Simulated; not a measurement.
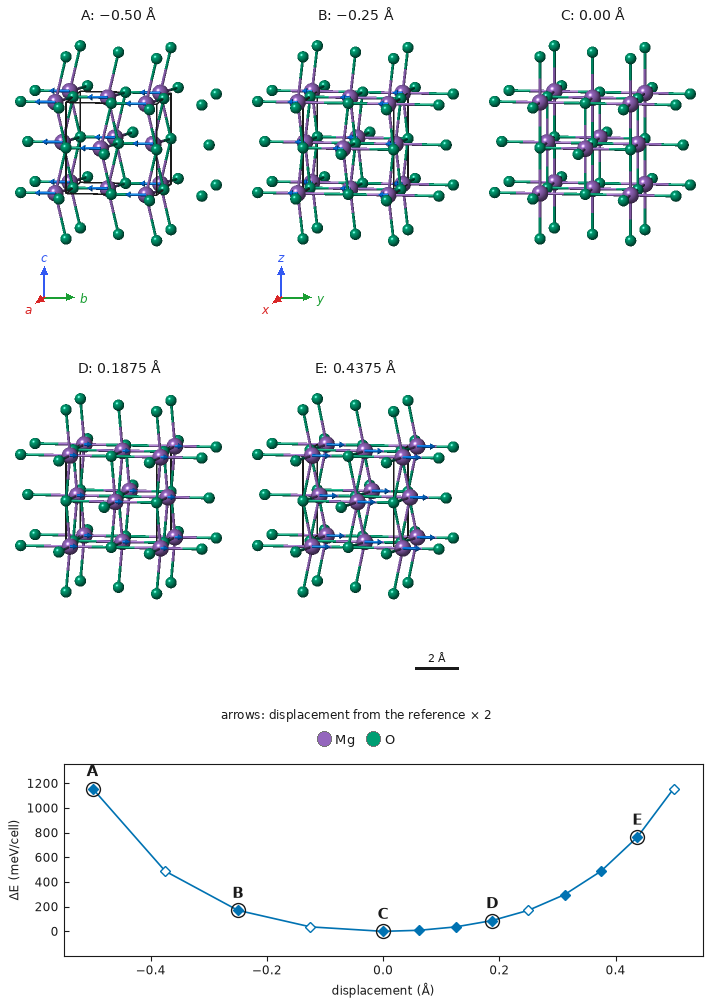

A scan of a crystal of MgO (Fm-3m): the whole Mg sublattice is shifted rigidly, along Cartesian [0 1 0], all else fixed. The lettered frames are marked on the plot. Hollow markers are points alike by symmetry, not computed again. The picture is a ball-and-stick view of the conventional cell (4 times the calculation's cell), seen along the a axis, with a slight tilt. Blue arrows: displacements from the reference. Lengths and directions refer to the drawn axes.

The calculation used DFT PBEsol, scalar-relativistic, plane waves, PAW. (plane-wave cutoff 420 eV; k-point mesh 10 × 10 × 10; occupations gaussian; smearing width 0.05 eV; no spin polarisation). Energies (free energies at the smearing named) are counted from the cell as listed in its source, which wasn't relaxed.

### Read off the main features of the energy profile.

Of the computed points the lowest is at the displacement 0.00 Å, 0 meV/cell. The end points stand at 1158 meV/cell (−0.50 Å) and 1158 meV/cell (0.50 Å). A fit over the points gives a curvature at zero of about 4.6 eV/Å² per cell. The well is symmetric. At the highest point the shortest interatomic distance is 1.64 Å, against 2.13 Å in the reference. The distortion takes the space group from Fm-3m to I4mm.

Run times: 9 of the runs behind this (PBEsol single point; inputs of 2 atoms) took 1.1 to 2 s of wall time each (median 1.9 s), on one thread of Arm Neoverse V2 (where recorded). Some hosts were shared, and the program was a development build.
